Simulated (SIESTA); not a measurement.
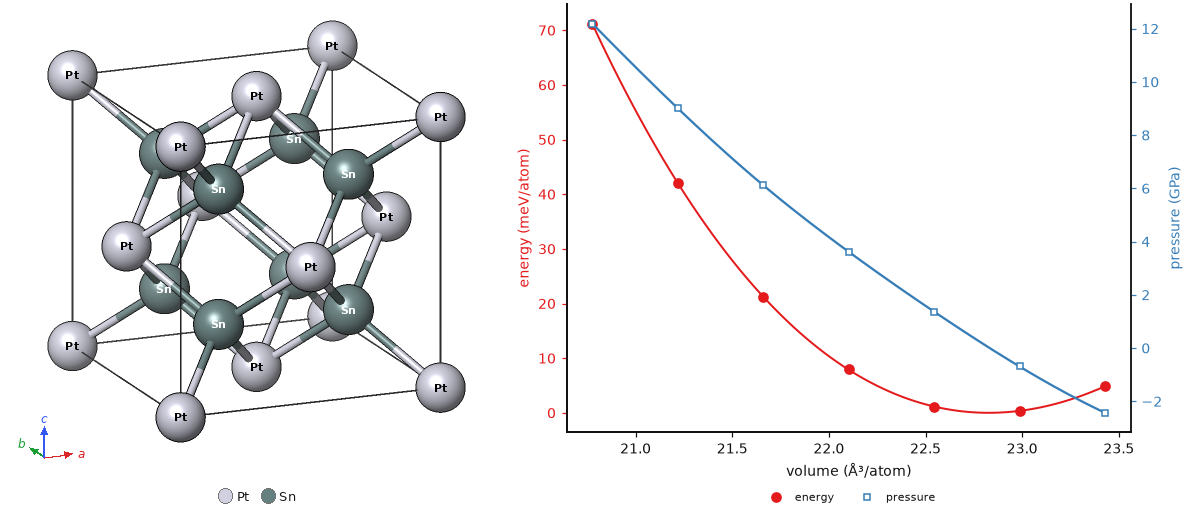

The plot gives the computed energy and pressure against volume for Sn₂Pt, space group Fm-3m (No. 225). The conventional cell is drawn beside the plot.

Starting cell:
```xyz
3
Lattice="0.0000 3.2125 3.2125 3.2125 0.0000 3.2125 3.2125 3.2125 0.0000" Properties=species:S:1:pos:R:3 pbc="T T T"
Pt    0.0000    0.0000    0.0000
Sn    4.8187    4.8187    4.8187
Sn    1.6062    1.6062    1.6062
```

Calculation (SIESTA 5.4.2): DFT in numerical atomic orbitals with pseudopotentials, no spin polarisation; energies at scaled volumes of the given cell, shape and fractions fixed, counted from the fit's minimum, third-order Birch-Murnaghan fit. Level: PBEsol.

k mesh 7×7×7; occupations Fermi–Dirac; smearing width 0.05 eV; potentials PseudoDojo 0.4 standard, converted to PSML, two zetas on semicore shells; program settings basis DZP, mesh cutoff 800 Ry.

Give the values behind the plot as a table.

| volume (Å³/atom) | energy (meV/atom) | pressure (GPa) |
| --- | --- | --- |
| 20.78 | 71.22 | 12.19 |
| 21.22 | 42.03 | 9.01 |
| 21.66 | 21.26 | 6.12 |
| 22.10 | 7.96 | 3.62 |
| 22.54 | 1.15 | 1.37 |
| 22.99 | 0.29 | −0.69 |
| 23.43 | 4.88 | −2.43 |

Note: mulliken charges of long orbitals; short basis over semicore shells; spin-orbit coupling left out, heavy elements.

Timing: the PBEsol equation of state behind this (3 atoms in its input) took 14 min of wall time on one thread of Intel Xeon Platinum 8375C (Ice Lake). The host was shared, so the time is rough.
